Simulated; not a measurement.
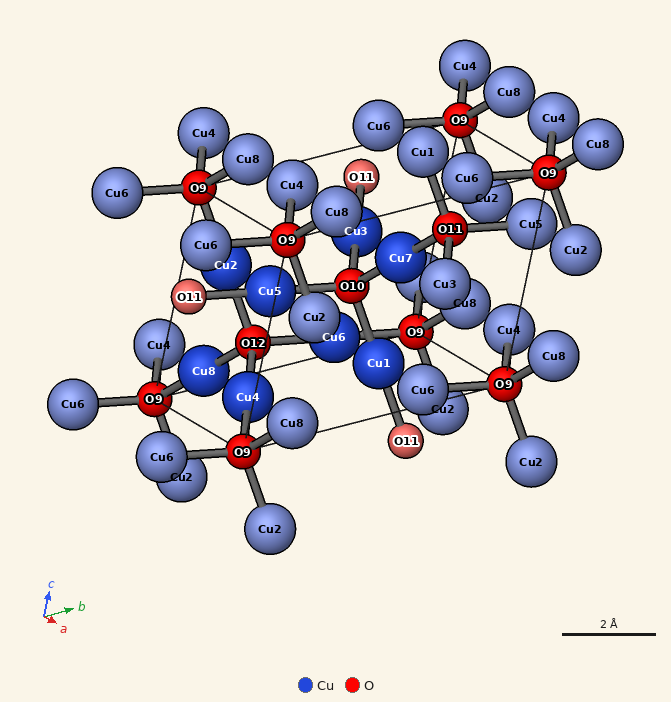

The structure as given in the input (ball-and-stick view of the cell of the calculation, seen slightly off an axis; neighbours outside the cell are drawn fainter; atoms are numbered from 1 in the order of the input). An atom can appear more than once, as a periodic image. Near neighbours in the periodic cell (some may lie outside the picture): Cu has 2 O at 1.85 Å; O has 4 Cu at 1.85 Å.

**Single-point calculation, with input and output: Cu₂O**

System: Cu₂O (Pn-3m, 12 atoms in the cell).
Method: DFT r2SCAN+U, scalar-relativistic, plane waves, PAW, Ueff = 4 eV on Cu d, no spin polarisation.

The structure derives from an entry of the Crystallography Open Database. It belongs to a series of runs on one base structure; here: band edges sought over the zone. Figures and captions count atoms from 1; the log counts them from 0 in places.

**What the program printed**
```
Cu: projections on atomic orbitals take those of the free atom [Ne] 3s2 3p6 3d10 4s1, of charge +0.00 (hamiltonian.pseudopotentials.projection_atoms); the dataset's partial waves leave at most 2.0e-6 of an orbital's norm unspanned inside its sphere
O: projections on atomic orbitals take those of the free atom [He] 2s2 2p4, of charge +0.00 (hamiltonian.pseudopotentials.projection_atoms); the dataset's partial waves leave at most 1.9e-8 of an orbital's norm unspanned inside its sphere
Engine: dft, aarch64-unknown-linux-gnu
Pseudopotentials: kind: paw
Pseudopotential: Cu, paw, valence charge 19, recommended cutoff 500 eV (meta_gga), Cu.paw
Pseudopotential: O, paw, valence charge 6, recommended cutoff 500 eV (meta_gga), O.paw
Functional definition: r2SCAN
  parameter k0 = 0.174
  parameter k1 = 0.065
  parameter a1 = 4.9479
  exchange = r2scan_x(k0 = k0, k1 = k1, a1 = a1)
  correlation = r2scan_c
Crystal: 12 atoms, lattice volume = 156.142 Å³
Basis set: ecut = 500 eV, 3839 PW (Γ), exchange–correlation on 180×180×180 points (64 copies of the dense FFT grid, shifted against one another)
Bands: 106, of which v1, the nominal top of the filled ones, is band 88 counted from 1 (87 counted from 0)
Symmetry: 96 space group operations
Space group: Pn-3m (ITA 224), of the structure as read, at distance tolerance 5.4e-5 Å
k-points: 16 of 216
Non-local potential: Cu, projectors of the file, l = 0: 3, l = 1: 2, l = 2: 3, l = 3: 1
Non-local potential: O, projectors of the file, l = 0: 2, l = 1: 2, l = 2: 1
PAW form: soft (Blöchl's): semilocal exchange-correlation on the pseudo side does not see the compensation charge
PAW frozen core: Cu, regenerated for the run's functional (the file was generated under x = pbe(κ = 0.804, μ = 0.2195149727645171), c = pbe(β = 0.06672455060314922))
PAW frozen core: O, regenerated for the run's functional (the file was generated under x = pbe(κ = 0.804, μ = 0.2195149727645171), c = pbe(β = 0.06672455060314922))
PAW one-centre angular grid: Cu, 590 points (default); XC on 160 Gauss nodes
PAW one-centre angular grid: O, 302 points (default); XC on 160 Gauss nodes
Initial density: read from a saved state, or passed on in memory by an earlier SCF of this step, an earlier step, the calling program or the single point that the run made first
Initial wavefunctions: pseudopotential atomic-orbital guess
Functional: x = r2scan, c = r2scan; τ floored in thin density (d = 2e-4 eV/Å³)
iter 1 solved again at ethr=9.60e-8 eV; its pass at ethr=3.10e-3 eV (dr2=1.69e-4 eV) is discarded
SCF iter   1: F=—  HF=-55315.398720 eV  |F-HF|=—  |Δ(HF+E_count)|=         —  Δρ=6.24e-7  dr2=4.33e-10  dr2_τ=4.25e-11  ethr=9.60e-8  ⟨swp⟩=3.2  Hψ=10176  notcnv=0
eigensolver tolerance schedule: the retry pair's looser diagonalisation over-reported the residual by 390108.55 of it (diagonalisation noise at an unbounded share of the residual, at the tolerance the schedule requests for it); recorded, not acted on — ethr = c·dr2/N_el stays at c = 1.0e-1
preconditioner: auto → Resta (q_TF=auto, 2.783 Å⁻¹)  ε∞=8.4  [insulator: Δε(μ)=1.005 eV  Ē_g=11.530 eV  σ=0.020 eV  W_gap=1.00  n_scr=58 (ndim 8)  ℏωp=31.4 eV  f_vac=0.030  D(μ)=0.00/eV (n_scr^D=0)  ε∞_Penn≈8.4]
SCF iter   2: F=—  HF=-55315.398855 eV  |F-HF|=—  |Δ(HF+E_count)|=   1.35e-4  Δρ=6.89e-7  dr2=4.00e-10  dr2_τ=1.57e-11  ethr=1.00e-12  ⟨swp⟩=6.2  Hψ=7020  notcnv=0
SCF iter   3: F=-55315.398855 eV  HF=-55315.398855 eV  |F-HF|=7.28e-12  |Δ(HF+E_count)|=  7.28e-11  Δρ=2.04e-7  dr2=4.07e-11  dr2_τ=4.42e-12  ethr=1.00e-12  ⟨swp⟩=1.6  Hψ=3703  notcnv=0
SCF 1 converged in 3 iterations: F = -55315.398855 eV  dr2 = 4.07e-11
  greatest PAW one-centre occupation: 1.000 electrons in one spin orbital (limit 2), on the Cu atom at site 5 (counted from 0), in its partial waves of l = 0
NSCF: frozen V_eff on 16 k-points
NSCF: frozen V_eff on 16 k-points
NSCF: frozen V_eff on 8 k-points
NSCF: frozen V_eff on 2 k-points
NSCF: frozen V_eff on 2 k-points
NSCF: frozen V_eff on 2 k-points
NSCF: frozen V_eff on 2 k-points
NSCF: frozen V_eff on 3 k-points
SCF converged after 3 iterations
Free energy (F): -55315.398855 eV
Harris-Foulkes:  -55315.398855 eV  (|F-HF|=7.28e-12)
Internal energy: -55315.398855 eV  (E = F + TS)
E sigma→0 (E₀):  -55315.398855 eV
Fermi energy:    10.401044 eV
--- Per-component energies (eV) ---
  E_band       = -3994.313781
  E_kinetic    = 3098.950439
  E_local      = -39820.603291  (includes V_loc(G=0)·N_el)
  E_nonlocal   = 3436.584564
  E_hartree    = 17465.386385
  E_xc         = -945.580916
  E_vxc        = -1389.845246  (∫ρ·V_xc dr)
  E_hubbard    = 3.789406  (on-site DFT+U / exact-exchange correction)
  E_vhub       = -148.184218  (the Hubbard potential's part of the band-sum identity)
  E_paw        = -14130.864664  (= ΣΔE_a)
  E_vpaw       = -4196.980116  (= ΣTr[D̂ρ^β])
  E_aug_tail   = 0.005172  (compensation charges beyond the density's cutoff)
  E_vtau       = 94.986784  (kinetic-family band-sum trace: ∫τ·v_τ [+ j·A + Jᵃ·Aᵃ] dr)
  E_ewald      = -24420.529322
  E_core_change = -2.536628  (= ΣΔE_core)
  E_smearing   = -0.000000  (= −TS)
  E_closure    = -0.000000  (closes the sum)
  Σ components = -55315.398855   (vs F -55315.398855, Δ=0.00e0)
--- Forces (eV/Å), atoms counted from 1 ---
  atom   1  Cu    -0.00000000     0.00000000    -0.00000000
  atom   2  Cu    -0.00000000    -0.00000000    -0.00000000
  atom   3  Cu    -0.00000000     0.00000000     0.00000000
  atom   4  Cu    -0.00000000    -0.00000000     0.00000000
  atom   5  Cu    -0.00000000    -0.00000000    -0.00000000
  atom   6  Cu    -0.00000000    -0.00000000    -0.00000000
  atom   7  Cu    -0.00000000    -0.00000000     0.00000000
  atom   8  Cu    -0.00000000     0.00000000     0.00000000
  atom   9  O      0.00000000    -0.00000000    -0.00000000
  atom  10  O      0.00000000    -0.00000000     0.00000000
  atom  11  O      0.00000000    -0.00000000     0.00000000
  atom  12  O      0.00000000    -0.00000000    -0.00000000
  max |Σ_I F_I| component: 3.59e-17 eV/Å
--- Stress (GPa, compression-positive) ---
        0.007622      -0.000000       0.000000
        0.000000       0.007622      -0.000000
        0.000000       0.000000       0.007622
  P = ⅓ Tr σ = 0.0076 GPa (0.076 kbar)
--- Band table (eV; the first three rows and the last of 16) ---
  k-point 0: bands = ["-104.7300", "-104.7300", "-104.7300", "-104.7296", "-104.7292", "-104.7285", "-104.7285", "-104.7285", "-60.6529", "-60.6524", "-60.6382", "-60.6382", "-60.6382", "-60.6382", "-60.6382", "-60.6382", "-60.5714", "-60.5714", "-60.5705", "-60.5705", "-60.5705", "-60.5640", "-60.5640", "-60.5640", "-60.5611", "-60.5611", "-60.5610", "-60.5610", "-60.5610", "-60.5606", "-60.5606", "-60.5606", "-10.7130", "-10.5862", "-9.9817", "-9.9103", "2.7184", "2.7184", "2.7184", "2.8932", "2.8932", "2.8932", "4.8154", "4.8154", "4.8154", "5.3645", "5.6647", "5.6647", "5.6647", "5.9142", "5.9142", "6.0276", "6.0276", "6.0276", "6.2338", "6.2338", "6.2338", "6.4656", "6.4656", "6.6309", "6.6309", "6.6309", "6.9476", "6.9476", "7.1566", "7.1566", "7.1566", "7.1793", "7.1793", "7.1793", "7.2332", "7.2332", "7.2332", "7.2425", "7.2425", "7.2425", "7.3202", "7.3202", "7.3788", "7.3788", "7.3788", "8.8015", "9.1894", "9.1894", "9.1894", "9.8985", "9.8985", "9.8985", "10.9031", "12.1892", "12.1892", "13.3883", "13.3883", "13.3883", "15.7989", "15.7989", "15.7989", "18.1582", "18.7904", "19.0246", "19.0246", "19.0246", "20.3444", "20.3444", "20.3444", "21.7125"]
  k-point 1: bands = ["-104.7298", "-104.7297", "-104.7297", "-104.7294", "-104.7292", "-104.7285", "-104.7285", "-104.7285", "-60.6522", "-60.6518", "-60.6389", "-60.6389", "-60.6382", "-60.6382", "-60.6382", "-60.6382", "-60.5710", "-60.5710", "-60.5703", "-60.5703", "-60.5699", "-60.5642", "-60.5642", "-60.5638", "-60.5616", "-60.5616", "-60.5613", "-60.5612", "-60.5610", "-60.5610", "-60.5607", "-60.5607", "-10.6748", "-10.5606", "-10.0170", "-9.9519", "2.7603", "2.7603", "2.8861", "2.9296", "2.9296", "2.9462", "4.6998", "4.6998", "4.7057", "4.9857", "5.3327", "5.3327", "5.6142", "6.0438", "6.0438", "6.0574", "6.0840", "6.0840", "6.3537", "6.3537", "6.4348", "6.5245", "6.5245", "6.6319", "6.6319", "6.6721", "6.9521", "6.9521", "7.1384", "7.1384", "7.1567", "7.1771", "7.1771", "7.2135", "7.2452", "7.2774", "7.2774", "7.3012", "7.3012", "7.3342", "7.3342", "7.3425", "7.3510", "7.3510", "7.3592", "8.8535", "8.9689", "9.1315", "9.1315", "9.5640", "9.5640", "9.8418", "11.1259", "12.6696", "12.6696", "13.3393", "13.5667", "13.5667", "15.3671", "15.7836", "15.7836", "18.2023", "18.9141", "19.1026", "19.1026", "19.3501", "19.3662", "19.3662", "20.5791", "22.4934"]
  k-point 2: bands = ["-104.7294", "-104.7292", "-104.7292", "-104.7290", "-104.7290", "-104.7285", "-104.7285", "-104.7285", "-60.6505", "-60.6501", "-60.6407", "-60.6406", "-60.6382", "-60.6382", "-60.6382", "-60.6382", "-60.5700", "-60.5700", "-60.5698", "-60.5698", "-60.5682", "-60.5646", "-60.5646", "-60.5633", "-60.5633", "-60.5629", "-60.5629", "-60.5618", "-60.5610", "-60.5610", "-60.5609", "-60.5609", "-10.5775", "-10.5009", "-10.0991", "-10.0520", "2.8674", "2.8674", "2.9923", "2.9923", "3.1482", "3.3310", "4.2212", "4.3941", "4.5354", "4.5354", "4.8896", "4.8896", "5.8461", "6.0804", "6.1507", "6.1507", "6.2058", "6.2058", "6.5403", "6.5403", "6.5556", "6.6109", "6.6109", "6.6492", "6.6492", "6.7877", "6.9173", "6.9173", "7.0362", "7.0362", "7.0393", "7.0393", "7.0647", "7.1182", "7.2439", "7.2439", "7.2490", "7.2490", "7.2532", "7.2903", "7.5373", "7.5373", "7.5894", "7.5894", "7.7038", "8.4283", "8.9994", "8.9994", "9.0976", "9.0976", "9.1114", "9.6745", "11.7140", "13.0925", "13.4848", "13.4848", "13.9375", "13.9375", "15.0522", "15.8694", "15.8694", "16.8086", "17.7054", "17.7054", "19.7046", "19.7046", "20.3305", "20.8021", "21.2602", "22.5615"]
  k-point 15: bands = ["-104.7289", "-104.7289", "-104.7288", "-104.7288", "-104.7285", "-104.7285", "-104.7281", "-104.7281", "-60.6456", "-60.6456", "-60.6455", "-60.6455", "-60.6382", "-60.6382", "-60.6381", "-60.6381", "-60.5682", "-60.5682", "-60.5679", "-60.5679", "-60.5666", "-60.5666", "-60.5665", "-60.5665", "-60.5631", "-60.5631", "-60.5630", "-60.5630", "-60.5617", "-60.5617", "-60.5614", "-60.5614", "-10.3178", "-10.3178", "-10.3110", "-10.3110", "3.0030", "3.0030", "3.2430", "3.2430", "3.7783", "3.7783", "3.8417", "3.8417", "4.1353", "4.1353", "4.3359", "4.3359", "6.3129", "6.3129", "6.3946", "6.3946", "6.4128", "6.4128", "6.4528", "6.4528", "6.6226", "6.6226", "6.6820", "6.6820", "6.6996", "6.6996", "6.7462", "6.7462", "6.8993", "6.8993", "7.0157", "7.0157", "7.0659", "7.0659", "7.1260", "7.1260", "7.1467", "7.1467", "7.2135", "7.2135", "7.5905", "7.5905", "7.8537", "7.8537", "8.2618", "8.2618", "8.2914", "8.2914", "9.2909", "9.2909", "9.4317", "9.4317", "12.8823", "12.8823", "12.9633", "12.9633", "14.7135", "14.7135", "14.9923", "14.9923", "18.0331", "18.0331", "18.3723", "18.3723", "18.4420", "18.4420", "18.8285", "18.8285", "21.5941", "21.5941"]
Occupation matrices written to [file]
```

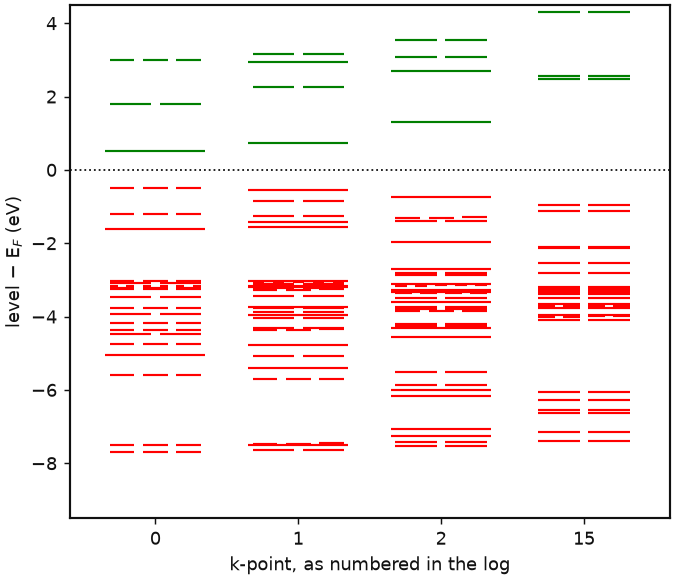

Kohn–Sham levels near the Fermi level (dotted) at the few k-points that the log prints; levels within 0.02 eV of each other stand side by side. Among these points the highest filled and lowest empty levels are 1.00 eV apart, which is the gap on the mesh.

The run was set up as follows.

**Input file**
```yaml
crystal:
  lattice:
    - [-4.2739535487, 4.2739535487, 0.0]
    - [0.0, 4.2739535487, -4.2739535487]
    - [-4.2739535487, 0.0, -4.2739535487]
  atoms:
    - { symbol: Cu, position: [0.625, 0.625, 0.125] }
    - { symbol: Cu, position: [0.125, 0.125, 0.625] }
    - { symbol: Cu, position: [0.125, 0.625, 0.625] }
    - { symbol: Cu, position: [0.625, 0.125, 0.125] }
    - { symbol: Cu, position: [0.625, 0.125, 0.625] }
    - { symbol: Cu, position: [0.125, 0.625, 0.125] }
    - { symbol: Cu, position: [0.625, 0.625, 0.625] }
    - { symbol: Cu, position: [0.125, 0.125, 0.125] }
    - { symbol: O, position: [0.0, 0.0, 0.0] }
    - { symbol: O, position: [0.5, 0.5, 0.5] }
    - { symbol: O, position: [0.75, 0.75, 0.75] }
    - { symbol: O, position: [0.25, 0.25, 0.25] }
basis:
  ecutwfc: 500
kpoints:
  mp_grid: { grid: [6, 6, 6] }
  band_path: { path: [VBM, CBM], npoints: 2 }
hamiltonian:
  xc: r2scan
  hubbard: { sites: [{ species: Cu, l: d, u_eff: 4.0 }] }
scf:
  occupations: { method: gaussian, width: 0.02 }
output:
  forces: true
  stress: true
  eigenvalues: true
checkpoint:
  read: start.run
  write: ck
  compress: false
  write_wavefunctions: false
  write_every: 100000
```

Run as:
```bash
dft run input.yaml --threads 2 --pin off --max-ram 5120MiB --backend cpu --events-out ev --progress --plain --runs-dir out
```

**Results in brief**

- outcome: converged
- space group (tolerance 0.01 Å): Pn-3m (224)
- electrons treated: 176
- free energy: −55315.3989 eV
- Fermi energy: 10.401 eV
- gap on the k-point mesh: 1.00 eV
- gap on the band path: 1.00 eV
- pressure: 0.01 GPa
- largest force (length of the vector): under 0.001 eV/Å
- hardware: 2 threads of Arm Neoverse V2, 24 GiB of memory available, shared host
- wall time: 41 s (CPU time 80 s)
- peak memory: 1.1 GiB
